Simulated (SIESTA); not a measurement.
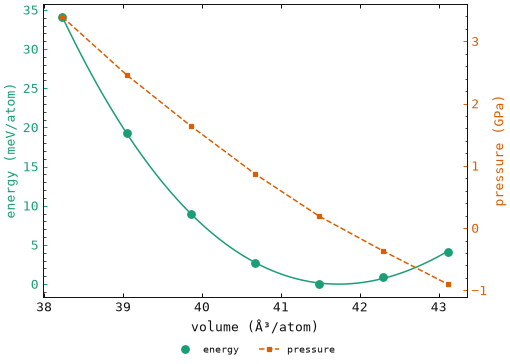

The plot gives the computed energy and pressure against volume for Pb, space group Fd-3m (No. 227).

Starting cell:
```xyz
2
Lattice="0.0000 3.4390 3.4390 3.4390 0.0000 3.4390 3.4390 3.4390 0.0000" Properties=species:S:1:pos:R:3 pbc="T T T"
Pb    1.7195    1.7195    1.7195
Pb    0.0000    0.0000    0.0000
```

Calculation (SIESTA 5.4.2): DFT in numerical atomic orbitals with pseudopotentials, no spin polarisation; energies at scaled volumes of the given cell, shape and fractions fixed, counted from the fit's minimum, third-order Birch-Murnaghan fit. Level: PBEsol.

k mesh 7×7×7; occupations Fermi–Dirac; smearing width 0.05 eV; potentials PseudoDojo 0.4 standard, converted to PSML, two zetas on semicore shells; program settings basis DZP, mesh cutoff 500 Ry.

**Give the fitted equation-of-state parameters.**

A third-order Birch–Murnaghan fit gives V0 = 41.73 Å³/atom, B0 = 31.3 GPa and B′ = 5.0.

**What does the pressure do across the range?**

It falls from 3.39 GPa at volume 38.23 Å³/atom to −0.90 GPa at 43.11 Å³/atom, and changes sign near 41.76 Å³/atom.

Note: mulliken charges mean little with such far-reaching orbitals; spin-orbit coupling left out, heavy elements.

The PBEsol equation of state behind this (2 atoms in its input) needed 3.2 min of wall time on one thread of Intel Xeon Platinum 8488C (Sapphire Rapids). The host was shared with other jobs.
